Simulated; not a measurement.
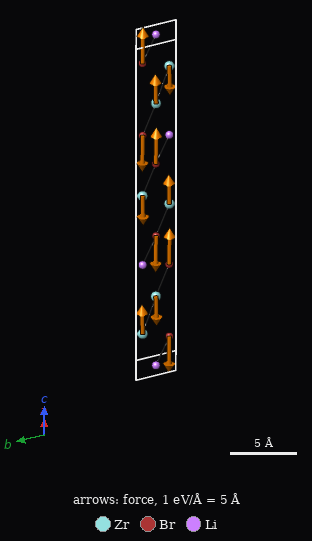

Starting geometry of crystalline LiZr2Br2 (set up in C2/m) (coarse preliminary run) with the computed forces as orange arrows. Style: ball-and-stick. Shown: the conventional cell (3 times the calculation's cell), from a free direction. Lengths and directions refer to the drawn axes.

Case: 1 Li put on empty site 1 of 1 host cells, relaxed.

Computed with DFT PBE+D3(BJ), scalar-relativistic, plane waves, PAW.

Input file:
```yaml
crystal:
  lattice:
    - [3.0181865877, -1.742377881, 0.1127274884]
    - [3.0181865877, 1.742377881, 0.1127274884]
    - [-2.3140052387, 0.0, 9.244543505]
  atoms:
    - { symbol: Zr, position: [0.7073059391, 0.7073059391, 0.6253175913] }
    - { symbol: Zr, position: [0.2926940609, 0.2926940609, 0.3746824087] }
    - { symbol: Br, position: [0.1065636128, 0.1065636128, 0.8282227698] }
    - { symbol: Br, position: [0.8934363872, 0.8934363872, 0.1717772302] }
    - { symbol: Li, position: [0.5, 0.5, 0.0] }
basis:
  ecutwfc: 420
kpoints:
  mp_grid: { grid: [6, 6, 2] }
hamiltonian:
  xc: pbe
  dispersion: d3bj
scf:
  occupations: { method: gaussian, width: 0.1 }
output:
  forces: true
  stress: true
  eigenvalues: true
relax:
  adjacent_minimum: "off"
  f_tol: 0.0325
  max_steps: 70
  cell: { stress_tol: 0.24 }
```

Launched with:
```bash
dft run input.yaml --threads 2 --pin off --max-ram 5120MiB --backend cpu --events-out ev --progress --plain --runs-dir out
```

What follows when this structure is relaxed?

It isn't relaxed: the largest force vector, on Br atoms, is 0.62 eV/Å. The final displacements follow the starting forces only in part (cosine between the two patterns 0.75). The largest moves relative to the cell, 0.19 Å, are those of Zr1 and Zr2. Zr2 goes along [−3 3 1]. By element the largest moves are Zr 0.19 Å, Br 0.07 Å. Li stays in place. The drawn cell changes as follows: a = b 3.487 → 3.421 Å (−1.9 %), c 27.974 → 29.411 Å (+5.1 %), α 90.2° → 92.1°, β 89.8° → 87.9°, γ 120.0° → 113.4°; the volume changes by +7.2 %. Near-neighbour distances that change, for instance: Zr1–Br3 2.762 → 3.052 Å, Zr1–Zr1 3.485 → 3.757 Å, Zr1–Zr2 3.085 → 2.916 Å, Zr1–Br3 (another image) 2.762 → 2.920 Å. Among the angles between lasting bonds that change: Zr2–Zr1–Zr2 68.8° → 80.2°, Zr1–Br3–Zr1 78.3° → 69.8°, Br3–Zr1–Br3 78.3° → 69.8°. The space group stays C2/m (No. 12). Over 10 accepted moves (11 points after the start) the energy falls by 63.0 meV per atom. The largest force component goes from 0.62 to 0.006 eV/Å. The pressure goes from 3.49 to 0.00 GPa. The SCF was repeated once at an unchanged geometry on a basis and grid sized afresh for the cell, which shifted the energy by 0.2 meV per atom at most.

Timing: the PBE+D3(BJ) cell relaxation behind this (5 atoms in its input) took 20 s on 2 threads of AMD EPYC 7B13 (Zen 3), with a peak memory of 0.46 GiB. The machine was shared, and the program was a development build.
